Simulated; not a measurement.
## Ni: a changed input and its effect

System: Ni (Fm-3m, 1 atom in the cell).
Method of the first run: DFT PBE, scalar-relativistic, plane waves, PAW, spin-polarised.

The structure derives from an entry of the Crystallography Open Database. Text and figures count atoms from 1; the logs count them from 0 in places.

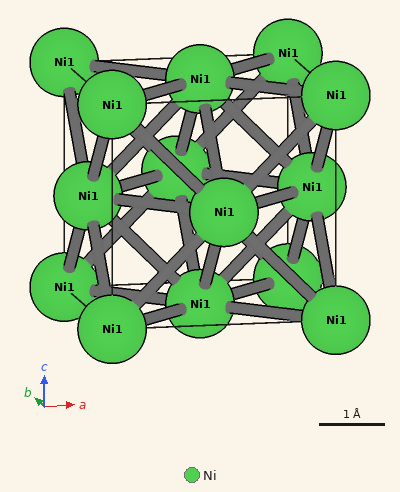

The structure as given in the input (ball-and-stick view of the cell 4 times as large as that of the calculation, set on its symmetry axes, seen slightly off an axis; atoms are numbered from 1 in the order of the input). Near neighbours in the crystal (not all of them lie inside the picture): Ni has 12 Ni at 2.51 Å.

Input file, the first run:
```yaml
crystal:
  lattice:
    - [0.0, 1.776657238, 1.776657238]
    - [1.776657238, 0.0, 1.776657238]
    - [1.776657238, 1.776657238, 0.0]
  atoms:
    - { symbol: Ni, position: [0.0, 0.0, 0.0], spin: 0.75 }
basis:
  ecutwfc: 420
kpoints:
  mp_grid: { grid: [20, 20, 20] }
hamiltonian:
  xc: pbe
scf:
  occupations: { method: gaussian, width: 0.1 }
output:
  forces: true
  stress: true
  eigenvalues: true
  populations: true
magnetization:
  spin_polarized: true
```

Command:
```bash
dft run input.yaml --threads 1 --pin off --max-ram 2560MiB --backend cpu --events-out ev --progress --plain --runs-dir out
```

Hardware: 1 thread of Intel Xeon @ 2.90GHz (Ice Lake), 192 GiB of memory available, shared host.

Output, shortened to warnings, some set-up lines, iterations and results (the first run):
```
Basis set: ecut = 420 eV, 229 PW (Γ), exchange–correlation on 36×36×36 points (8 copies of the dense FFT grid, shifted against one another)
Symmetry: 48 space group operations
k-points: 256 of 8000
Initial density: superposition of atomic densities (chi_scale 0.1, normalization cell)
[...]
SCF iter   1: F=—  HF=-5839.025871 eV  |F-HF|=—  |Δ(HF+E_count)|=         —  Δρ=8.85e-2 (↑1.04e-2 ↓8.85e-2)  dr2=5.87e-1  dr2_m=1.88e-1  M=0.874 μB ∫|m|=0.936 μB  β_m=0.30  …
SCF iter   2: F=—  HF=-5838.899293 eV  |F-HF|=—  |Δ(HF+E_count)|=   1.27e-1  Δρ=4.79e-2 (↑4.79e-2 ↓2.65e-2)  dr2=2.79e-1  dr2_m=1.69e-2  M=0.748 μB ∫|m|=0.816 μB  β_m=0.26  …
SCF iter   3: F=—  HF=-5839.105233 eV  |F-HF|=—  |Δ(HF+E_count)|=   2.06e-1  Δρ=2.23e-2 (↑2.23e-2 ↓1.03e-2)  dr2=2.38e-2  dr2_m=1.50e-2  M=0.752 μB ∫|m|=0.826 μB  β_m=0.52  …
SCF iter   4: F=—  HF=-5839.607796 eV  |F-HF|=—  |Δ(HF+E_count)|=   5.03e-1  Δρ=2.30e-2 (↑1.09e-2 ↓2.30e-2)  dr2=7.14e-2  dr2_m=5.30e-3  M=0.671 μB ∫|m|=0.758 μB  β_m=0.52  …
SCF iter   5: F=—  HF=-5839.715287 eV  |F-HF|=—  |Δ(HF+E_count)|=   1.07e-1  Δρ=6.08e-3 (↑1.51e-3 ↓6.08e-3)  dr2=3.53e-3  dr2_m=7.13e-4  M=0.648 μB ∫|m|=0.743 μB  β_m=0.68  …
SCF iter   6: F=—  HF=-5839.719566 eV  |F-HF|=—  |Δ(HF+E_count)|=   4.28e-3  Δρ=1.52e-3 (↑3.71e-4 ↓1.52e-3)  dr2=2.17e-4  dr2_m=4.36e-5  M=0.644 μB ∫|m|=0.740 μB  β_m=0.84  …
SCF iter   7: F=—  HF=-5839.719853 eV  |F-HF|=—  |Δ(HF+E_count)|=   2.86e-4  Δρ=3.83e-4 (↑1.40e-4 ↓3.83e-4)  dr2=1.78e-5  dr2_m=1.77e-6  M=0.643 μB ∫|m|=0.739 μB  β_m=0.87  …
SCF iter   8: F=—  HF=-5839.719859 eV  |F-HF|=—  |Δ(HF+E_count)|=   6.49e-6  Δρ=8.12e-5 (↑1.68e-5 ↓8.12e-5)  dr2=5.98e-7  dr2_m=1.28e-7  M=0.643 μB ∫|m|=0.739 μB  β_m=0.94  …
SCF iter   9: F=—  HF=-5839.719859 eV  |F-HF|=—  |Δ(HF+E_count)|=   1.20e-7  Δρ=1.48e-5 (↑3.40e-6 ↓1.48e-5)  dr2=2.03e-8  dr2_m=3.89e-9  M=0.643 μB ∫|m|=0.739 μB  β_m=0.97  …
SCF iter  10: F=-5839.719859 eV  HF=-5839.719859 eV  |F-HF|=8.35e-10  |Δ(HF+E_count)|=  5.52e-10  Δρ=2.43e-6 (↑1.52e-6 ↓2.43e-6)  dr2=1.05e-9  dr2_m=2.53e-11  M=0.643 μB …
SCF 1 converged in 10 iterations: F = -5839.719859 eV  dr2 = 1.05e-9
SCF converged after 10 iterations
Magnetization: 0.6425 μB (9.3213 up, 8.6787 down)
Absolute magnetization: 0.7395 μB (∫|ρ↑−ρ↓|, with the PAW one-centre terms)
Spin contamination: 0.0077 ħ² per cell (⟨S²⟩ above its minimum at these occupations)
Per-site moments (μB) at R_I (Å): [(0.6831604204195466, 1.0364362641880185)]
Free energy (F): -5839.719859 eV
Harris-Foulkes:  -5839.719859 eV  (|F-HF|=8.35e-10)
Internal energy: -5839.711044 eV  (E = F + TS)
E sigma→0 (E₀):  -5839.715452 eV
Entropy (-TS):   -0.008815 eV (-8.815 meV/atom)
Fermi energy:    17.506481 eV
--- Per-component energies (eV) ---
  E_band       = -295.480178
  E_kinetic    = 281.510577
  E_local      = -3487.060665  (includes V_loc(G=0)·N_el)
  E_nonlocal   = 635.830720
  E_hartree    = 1454.361994
  E_xc         = -84.494918
  E_vxc        = -108.934282  (∫ρ·V_xc dr)
  E_paw        = -1629.908031  (= ΣΔE_a)
  E_vpaw       = -525.553418  (= ΣTr[D̂ρ^β])
  E_aug_tail   = 0.000409  (compensation charges beyond the density's cutoff)
  E_ewald      = -3009.951131
  E_smearing   = -0.008815  (= −TS)
  E_closure    = 0.000000  (closes the sum)
  Σ components = -5839.719859   (vs F -5839.719859, Δ=0.00e0)
--- Forces (eV/Å), atoms counted from 1 ---
  atom   1  Ni    -0.00000000    -0.00000000     0.00000000
  max |Σ_I F_I| component: 1.23e-31 eV/Å
--- Stress (GPa, compression-positive) ---
       -5.489827      -0.000000       0.000000
        0.000000      -5.489827       0.000000
        0.000000      -0.000000      -5.489827
  P = ⅓ Tr σ = -5.4898 GPa (-54.898 kbar)
--- Löwdin populations: 1 site ---
  site symbol       q [e]    m [muB]
     0     Ni     17.7787     0.6744
  spilling = 0.012296 (of n_electrons = 18.000000)
```

The input of the second run differs as follows (lines with − go, lines with + come):
```diff
-    - [0.0, 1.776657238, 1.776657238]
-    - [1.776657238, 0.0, 1.776657238]
-    - [1.776657238, 1.776657238, 0.0]
+    - [0.0, 1.7414666131, 1.7414666131]
+    - [1.7414666131, 0.0, 1.7414666131]
+    - [1.7414666131, 1.7414666131, 0.0]
```

What does this change do to the results?

With the same functional and potentials, the second run lies 0.7 meV per atom higher. The pressure goes from −5.49 to 6.56 GPa. The volume per atom goes from 11.22 to 10.56 Å³. The cell is scaled evenly with the atoms at fixed fractional positions, so −ΔP/Δ ln V estimates the bulk modulus midway between the two volumes: about 200 GPa. The SCF takes 11 iterations against 10. The plane waves at Γ go from 229 to 181.

Output, shortened to warnings, some set-up lines, iterations and results (the second run):
```
Basis set: ecut = 420 eV, 181 PW (Γ), exchange–correlation on 36×36×36 points (8 copies of the dense FFT grid, shifted against one another)
Symmetry: 48 space group operations
k-points: 256 of 8000
Initial density: superposition of atomic densities (chi_scale 0.1, normalization cell)
[...]
SCF iter   1: F=—  HF=-5839.000779 eV  |F-HF|=—  |Δ(HF+E_count)|=         —  Δρ=9.85e-2 (↑1.67e-2 ↓9.85e-2)  dr2=8.03e-1  dr2_m=1.76e-1  M=0.864 μB ∫|m|=0.922 μB  β_m=0.30  …
SCF iter   2: F=—  HF=-5838.808621 eV  |F-HF|=—  |Δ(HF+E_count)|=   1.92e-1  Δρ=4.74e-2 (↑4.74e-2 ↓3.51e-2)  dr2=3.25e-1  dr2_m=7.80e-3  M=0.711 μB ∫|m|=0.774 μB  β_m=0.25  …
SCF iter   3: F=—  HF=-5839.018209 eV  |F-HF|=—  |Δ(HF+E_count)|=   2.10e-1  Δρ=1.95e-2 (↑1.95e-2 ↓1.17e-2)  dr2=2.60e-2  dr2_m=7.26e-3  M=0.715 μB ∫|m|=0.782 μB  β_m=0.47  …
SCF iter   4: F=—  HF=-5839.536430 eV  |F-HF|=—  |Δ(HF+E_count)|=   5.18e-1  Δρ=1.96e-2 (↑1.43e-2 ↓1.96e-2)  dr2=6.51e-2  dr2_m=1.72e-3  M=0.666 μB ∫|m|=0.743 μB  β_m=0.39  …
SCF iter   5: F=—  HF=-5839.719204 eV  |F-HF|=—  |Δ(HF+E_count)|=   1.83e-1  Δρ=4.70e-3 (↑4.02e-3 ↓4.70e-3)  dr2=5.89e-4  dr2_m=1.64e-3  M=0.637 μB ∫|m|=0.726 μB  β_m=0.46  …
SCF iter   6: F=—  HF=-5839.718470 eV  |F-HF|=—  |Δ(HF+E_count)|=   7.35e-4  Δρ=3.20e-3 (↑9.30e-4 ↓3.20e-3)  dr2=4.12e-4  dr2_m=3.84e-4  M=0.636 μB ∫|m|=0.724 μB  β_m=0.73  …
SCF iter   7: F=—  HF=-5839.719048 eV  |F-HF|=—  |Δ(HF+E_count)|=   5.78e-4  Δρ=2.08e-3 (↑6.53e-4 ↓2.08e-3)  dr2=1.54e-4  dr2_m=1.71e-4  M=0.635 μB ∫|m|=0.723 μB  β_m=0.87  …
SCF iter   8: F=—  HF=-5839.719109 eV  |F-HF|=—  |Δ(HF+E_count)|=   6.10e-5  Δρ=4.26e-4 (↑2.73e-4 ↓4.26e-4)  dr2=3.11e-5  dr2_m=6.70e-7  M=0.634 μB ∫|m|=0.722 μB  β_m=0.93  …
SCF iter   9: F=—  HF=-5839.719121 eV  |F-HF|=—  |Δ(HF+E_count)|=   1.23e-5  Δρ=2.59e-4 (↑7.99e-5 ↓2.59e-4)  dr2=6.80e-6  dr2_m=8.97e-7  M=0.634 μB ∫|m|=0.722 μB  β_m=0.92  …
SCF iter  10: F=—  HF=-5839.719121 eV  |F-HF|=—  |Δ(HF+E_count)|=   9.67e-9  Δρ=1.91e-5 (↑4.56e-6 ↓1.91e-5)  dr2=3.22e-8  dr2_m=5.65e-9  M=0.634 μB ∫|m|=0.722 μB  β_m=0.96  …
SCF iter  11: F=-5839.719121 eV  HF=-5839.719121 eV  |F-HF|=1.61e-9  |Δ(HF+E_count)|=   3.19e-9  Δρ=4.37e-6 (↑1.45e-6 ↓4.37e-6)  dr2=2.18e-9  dr2_m=2.22e-10  M=0.634 μB …
SCF 1 converged in 11 iterations: F = -5839.719121 eV  dr2 = 2.18e-9
SCF converged after 11 iterations
Magnetization: 0.6337 μB (9.3168 up, 8.6832 down)
Absolute magnetization: 0.7227 μB (∫|ρ↑−ρ↓|, with the PAW one-centre terms)
Spin contamination: 0.0067 ħ² per cell (⟨S²⟩ above its minimum at these occupations)
Per-site moments (μB) at R_I (Å): [(0.6716304201848806, 1.0159073523497084)]
Free energy (F): -5839.719121 eV
Harris-Foulkes:  -5839.719121 eV  (|F-HF|=1.61e-9)
Internal energy: -5839.710863 eV  (E = F + TS)
E sigma→0 (E₀):  -5839.714992 eV
Entropy (-TS):   -0.008257 eV (-8.257 meV/atom)
Fermi energy:    18.875741 eV
--- Per-component energies (eV) ---
  E_band       = -273.188446
  E_kinetic    = 282.695055
  E_local      = -3387.917567  (includes V_loc(G=0)·N_el)
  E_nonlocal   = 635.201857
  E_hartree    = 1415.500819
  E_xc         = -85.114658
  E_vxc        = -109.777461  (∫ρ·V_xc dr)
  E_paw        = -1629.302330  (= ΣΔE_a)
  E_vpaw       = -524.396088  (= ΣTr[D̂ρ^β])
  E_aug_tail   = 0.000573  (compensation charges beyond the density's cutoff)
  E_ewald      = -3070.774612
  E_smearing   = -0.008257  (= −TS)
  E_closure    = 0.000000  (closes the sum)
  Σ components = -5839.719121   (vs F -5839.719121, Δ=0.00e0)
--- Forces (eV/Å), atoms counted from 1 ---
  atom   1  Ni    -0.00000000     0.00000000    -0.00000000
  max |Σ_I F_I| component: 1.56e-31 eV/Å
--- Stress (GPa, compression-positive) ---
        6.563711      -0.000000      -0.000000
       -0.000000       6.563711      -0.000000
       -0.000000       0.000000       6.563711
  P = ⅓ Tr σ = 6.5637 GPa (65.637 kbar)
--- Löwdin populations: 1 site ---
  site symbol       q [e]    m [muB]
     0     Ni     17.7792     0.6633
  spilling = 0.012268 (of n_electrons = 18.000000)
```

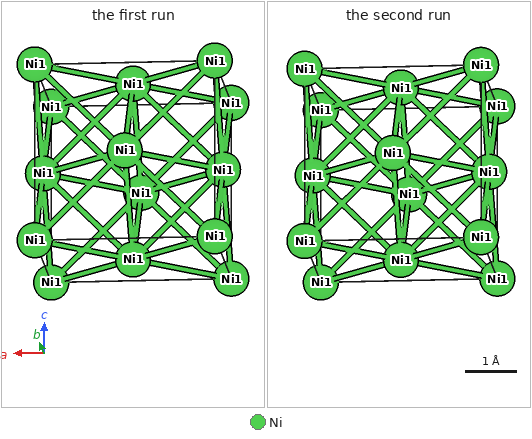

The two input geometries at one scale (ball-and-stick view of the cell 4 times as large as that of the calculation, set on its symmetry axes, seen at an oblique angle). No atom moves by more than 0.005 Å relative to the cell. The volume changes by −5.8 %, with a = b = c 3.553 → 3.483 Å (−2.0 %). Among the contacts that change: Ni1–Ni1 2.513 → 2.463 Å.

The two runs side by side:

```tsv
quantity	the first run	the second run
outcome	converged	converged
free energy per atom (eV)	−5839.7199	−5839.7191
energy per atom, smearing taken to zero (eV)	−5839.7155	−5839.7150
gap on the mesh (eV)	0.00	0.00
net moment of the cell (μB)	0.64	0.63
absolute moment of the cell (μB)	0.74	0.72
pressure (GPa)	−5.49	6.56
volume per atom (Å³)	11.22	10.56
largest force (eV/Å)	0.000	0.000
SCF iterations	10	11
irreducible k-points	256	256
plane waves at Γ	229	181
wall time (shared host)	9.5 s	9.4 s
```

For the first run: The cell is under a tension of 5.5 GPa at this level, so it is not at its volume of zero pressure. For the second run: The cell is under a pressure of 6.6 GPa at this level, so it is not at its volume of zero pressure.
